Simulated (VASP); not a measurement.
Potential calculation, with input and output: Cu2O (part 2 of 2)

The same run, continued: Cu2O (Pn-3m, 6 atoms in the cell); Kohn-Sham DFT of a periodic cell, vdW-DF, VASP PAW PBE potentials, materialsproject, no spin polarisation (VASP 6.6.1); cutoff 520 eV, 6×6×6 k-mesh, Gaussian smearing of 0.05 eV. The structure derives from an entry of the Crystallography Open Database.

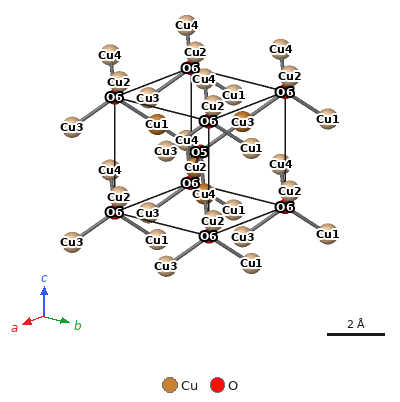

**Figure 1.** The structure as given in the input (ball-and-stick view of the cell of the calculation, seen at an oblique angle; neighbours outside the cell are drawn fainter; atoms are numbered from 1 in the order of the input).

Parts of OUTCAR, continued:
```
 k-point     2 :       0.1667    0.0000    0.0000
  band No.  band energies     occupation
      1     -65.2878      2.00000
      2     -65.2765      2.00000
      3     -65.2756      2.00000
      4     -65.2756      2.00000
      5     -65.0878      2.00000
      6     -65.0878      2.00000
      7     -65.0818      2.00000
      8     -65.0812      2.00000
      9     -65.0812      2.00000
     10     -65.0791      2.00000
     11     -65.0784      2.00000
     12     -65.0784      2.00000
     13     -15.7446      2.00000
     14     -15.1047      2.00000
     15      -2.7415      2.00000
     16      -2.7107      2.00000
     17      -2.7107      2.00000
     18      -0.9772      2.00000
     19      -0.6532      2.00000
     20      -0.6532      2.00000
     21       0.0033      2.00000
     22       1.3785      2.00000
     23       1.4778      2.00000
     24       1.4849      2.00000
     25       1.6567      2.00000
     26       1.6567      2.00000
     27       2.2994      2.00000
     28       2.3276      2.00000
     29       2.3785      2.00000
     30       2.4724      2.00000
     31       2.4724      2.00000
     32       2.4861      2.00000
     33       2.6213      2.00000
     34       2.6293      2.00000
     35       2.6293      2.00000
     36       2.7304      2.00000
     37       2.7304      2.00000
     38       3.5192      2.00000
     39       4.2673      2.00000
     40       4.2673      2.00000
     41       5.2455      0.00000

 k-point     3 :       0.3333    0.0000    0.0000
  band No.  band energies     occupation
      1     -65.2855      2.00000
      2     -65.2787      2.00000
      3     -65.2755      2.00000
      4     -65.2755      2.00000
      5     -65.0866      2.00000
      6     -65.0860      2.00000
      7     -65.0828      2.00000
      8     -65.0808      2.00000
      9     -65.0807      2.00000
     10     -65.0807      2.00000
     11     -65.0788      2.00000
     12     -65.0788      2.00000
     13     -15.6080      2.00000
     14     -15.2383      2.00000
     15      -2.5218      2.00000
     16      -2.4380      2.00000
     17      -2.4380      2.00000
     18      -1.6013      2.00000
     19      -1.1603      2.00000
     20      -1.1603      2.00000
     21       0.4483      2.00000
     22       1.3996      2.00000
     23       1.5297      2.00000
     24       1.7500      2.00000
     25       1.9572      2.00000
     26       1.9572      2.00000
     27       2.1367      2.00000
     28       2.2015      2.00000
     29       2.2822      2.00000
     30       2.3812      2.00000
     31       2.4203      2.00000
     32       2.4203      2.00000
     33       2.5336      2.00000
     34       2.6335      2.00000
     35       2.6579      2.00000
     36       2.6579      2.00000
     37       2.9370      2.00000
     38       2.9370      2.00000
     39       4.0891      2.00000
     40       4.0891      2.00000
     41       5.8979      0.00000

 k-point     4 :       0.5000    0.0000    0.0000
  band No.  band energies     occupation
      1     -65.2823      2.00000
      2     -65.2823      2.00000
      3     -65.2758      2.00000
      4     -65.2758      2.00000
      5     -65.0848      2.00000
      6     -65.0848      2.00000
      7     -65.0836      2.00000
      8     -65.0836      2.00000
      9     -65.0809      2.00000
     10     -65.0809      2.00000
     11     -65.0792      2.00000
     12     -65.0792      2.00000
     13     -15.4226      2.00000
     14     -15.4226      2.00000
     15      -2.2053      2.00000
     16      -2.2053      2.00000
     17      -2.1391      2.00000
     18      -2.1391      2.00000
     19      -1.4876      2.00000
     20      -1.4876      2.00000
     21       0.9918      2.00000
     22       0.9918      2.00000
     23       1.7862      2.00000
     24       1.7862      2.00000
     25       1.9612      2.00000
     26       1.9612      2.00000
     27       2.1507      2.00000
     28       2.1507      2.00000
     29       2.3037      2.00000
     30       2.3037      2.00000
     31       2.3217      2.00000
     32       2.3217      2.00000
     33       2.4555      2.00000
     34       2.4555      2.00000
     35       2.6411      2.00000
     36       2.6411      2.00000
     37       3.1450      2.00000
     38       3.1450      2.00000
     39       3.9504      2.00000
     40       3.9504      2.00000
     41       6.7214      0.00000

 k-point     5 :       0.1667    0.1667    0.0000
  band No.  band energies     occupation
      1     -65.2871      2.00000
      2     -65.2773      2.00000
      3     -65.2757      2.00000
      4     -65.2756      2.00000
      5     -65.0875      2.00000
      6     -65.0873      2.00000
      7     -65.0822      2.00000
      8     -65.0813      2.00000
      9     -65.0812      2.00000
     10     -65.0800      2.00000
     11     -65.0787      2.00000
     12     -65.0784      2.00000
     13     -15.7001      2.00000
     14     -15.1456      2.00000
     15      -2.8298      2.00000
     16      -2.6257      2.00000
     17      -2.4711      2.00000
     18      -1.3666      2.00000
     19      -0.8364      2.00000
     20      -0.6388      2.00000
     21       0.1295      2.00000
     22       1.4240      2.00000
     23       1.5332      2.00000
     24       1.5650      2.00000
     25       1.6955      2.00000
     26       1.7987      2.00000
     27       2.2880      2.00000
     28       2.3091      2.00000
     29       2.3539      2.00000
     30       2.3911      2.00000
     31       2.5146      2.00000
     32       2.5654      2.00000
     33       2.5693      2.00000
     34       2.5877      2.00000
     35       2.6191      2.00000
     36       2.6780      2.00000
     37       2.7352      2.00000
     38       3.4147      2.00000
     39       3.9334      2.00000
     40       4.2039      2.00000
     41       5.4674      0.00000

 [... the levels of 14 k-points are left out ...]

 k-point    20 :       0.5000    0.5000    0.5000
  band No.  band energies     occupation
      1     -65.2890      2.00000
      2     -65.2750      2.00000
      3     -65.2750      2.00000
      4     -65.2750      2.00000
      5     -65.0876      2.00000
      6     -65.0876      2.00000
      7     -65.0876      2.00000
      8     -65.0782      2.00000
      9     -65.0782      2.00000
     10     -65.0780      2.00000
     11     -65.0780      2.00000
     12     -65.0780      2.00000
     13     -15.6230      2.00000
     14     -15.1296      2.00000
     15      -2.7201      2.00000
     16      -2.7201      2.00000
     17      -2.7201      2.00000
     18      -1.2360      2.00000
     19      -1.2360      2.00000
     20      -1.2360      2.00000
     21       1.1325      2.00000
     22       1.1325      2.00000
     23       1.1325      2.00000
     24       1.8267      2.00000
     25       1.8267      2.00000
     26       2.0264      2.00000
     27       2.0264      2.00000
     28       2.0264      2.00000
     29       2.3979      2.00000
     30       2.3979      2.00000
     31       2.3979      2.00000
     32       2.5812      2.00000
     33       2.5812      2.00000
     34       2.5812      2.00000
     35       2.6973      2.00000
     36       2.6973      2.00000
     37       3.3940      2.00000
     38       3.7563      2.00000
     39       3.7563      2.00000
     40       3.7563      2.00000
     41       6.9766      0.00000

------------------------ aborting loop because EDIFF is reached ----------------------------------------

  FORCE on cell =-STRESS in cart. coord.  units (eV):
  Direction    XX          YY          ZZ          XY          YZ          ZX
  --------------------------------------------------------------------------------------
  -------------------------------------------------------------------------------------
  Total        4.0739349      4.0739349      4.0739349      0.0000000      0.0000000      0.0000000
  in kB       84.4298217     84.4298217     84.4298217      0.0000000      0.0000000      0.0000000
  external PRESSURE =      84.4298217 kB  Pullay stress =       0.0000000 kB

 VOLUME and BASIS-vectors are now :
 -----------------------------------------------------------------------------
  energy-cutoff  :      520.00
  volume of cell :       77.31
      direct lattice vectors                 reciprocal lattice vectors
     4.260000000  0.000000000  0.000000000     0.234741784  0.000000000  0.000000000
     0.000000000  4.260000000  0.000000000     0.000000000  0.234741784  0.000000000
     0.000000000  0.000000000  4.260000000     0.000000000  0.000000000  0.234741784

 POSITION                                       TOTAL-FORCE (eV/Angst)
 -----------------------------------------------------------------------------------
      3.19500      1.06500      3.19500        -0.000000     -0.000000      0.000000
      1.06500      1.06500      1.06500         0.000000     -0.000000     -0.000000
      1.06500      3.19500      3.19500         0.000000      0.000000     -0.000000
      3.19500      3.19500      1.06500        -0.000000     -0.000000     -0.000000
      2.13000      2.13000      2.13000        -0.000000      0.000000      0.000000
      0.00000      0.00000      0.00000        -0.000000      0.000000     -0.000000
 -----------------------------------------------------------------------------------
    total drift:                               -0.000000      0.000000      0.000000

  FREE ENERGIE OF THE ION-ELECTRON SYSTEM (eV)
  ---------------------------------------------------
  free  energy   TOTEN  =        -4.1777850000 eV

  energy  without entropy=       -4.1777850000  energy(sigma->0) =       -4.17778500

Total vdW correction in eV:     16.6050535
```

CONTCAR:
```
Cu O
   1.00000000000000
     4.2599999999999998    0.0000000000000000    0.0000000000000000
     0.0000000000000000    4.2599999999999998    0.0000000000000000
     0.0000000000000000    0.0000000000000000    4.2599999999999998
  Cu              O
     4     2
Direct
     0.7500000000000000    0.2500000000000000    0.7500000000000000
     0.2500000000000000    0.2500000000000000    0.2500000000000000
     0.2500000000000000    0.7500000000000000    0.7500000000000000
     0.7500000000000000    0.7500000000000000    0.2500000000000000
     0.5000000000000000    0.5000000000000000    0.5000000000000000
     0.0000000000000000    0.0000000000000000    0.0000000000000000

  0.00000000E+00  0.00000000E+00  0.00000000E+00
  0.00000000E+00  0.00000000E+00  0.00000000E+00
  0.00000000E+00  0.00000000E+00  0.00000000E+00
  0.00000000E+00  0.00000000E+00  0.00000000E+00
  0.00000000E+00  0.00000000E+00  0.00000000E+00
  0.00000000E+00  0.00000000E+00  0.00000000E+00
```

This output came from the following input.

INCAR:
```
SYSTEM = Cu2O
PREC = Accurate
ENCUT = 520
EDIFF = 1E-5
ISMEAR = 0
SIGMA = 0.05
LREAL = Auto
LASPH = .True.
NELM = 60
ALGO = Normal
ISIF = 2
LWAVE = .False.
LCHARG = .True.
GGA = RE
LUSE_VDW = .True.
AGGAC = 0.0
LVHAR = .True.
NBANDS = 41
```

KPOINTS:
```
regular mesh
0
Gamma
  6 6 6
  0 0 0
```

POSCAR:
```
Cu O 
 1.0000000000000000
     4.2599999999999998    0.0000000000000000    0.0000000000000000
     0.0000000000000000    4.2599999999999998    0.0000000000000000
     0.0000000000000000    0.0000000000000000    4.2599999999999998
 Cu  O  
   4   2
Cartesian
  3.1949999999999998  1.0649999999999999  3.1949999999999998
  1.0649999999999999  1.0649999999999999  1.0649999999999999
  1.0649999999999999  3.1949999999999998  3.1949999999999998
  3.1949999999999998  3.1949999999999998  1.0649999999999999
  2.1299999999999999  2.1299999999999999  2.1299999999999999
  0.0000000000000000  0.0000000000000000  0.0000000000000000
```

Launch command:
```bash
ase convert -i cif -o vasp Cu2O.cif POSCAR
cat potpaw_PBE.64/Cu_pv/POTCAR potpaw_PBE.64/O/POTCAR > POTCAR
mpirun -np 1 vasp_std > vasp.out
```

Results in brief:

| quantity | value |
| --- | --- |
| outcome | converged |
| space group (tolerance 0.01 Å) | Pn-3m (224) |
| electrons treated | 80 |
| free energy | −4.1778 eV |
| Fermi energy of the self-consistent step | 4.562 eV |
| gap on the k-point mesh | 0.67 eV |
| pressure | 8.44 GPa |
| largest force (length of the vector) | under 0.001 eV/Å |
| hardware | 1 thread of Intel Xeon (Sapphire Rapids), 64 GiB of memory available, shared host |

Settings noted for this run: LREAL set to Auto; EDIFF set to 1e-05; NBANDS set to moved. The cell is under a pressure of 8.4 GPa at this level, so it is not at its volume of zero pressure.
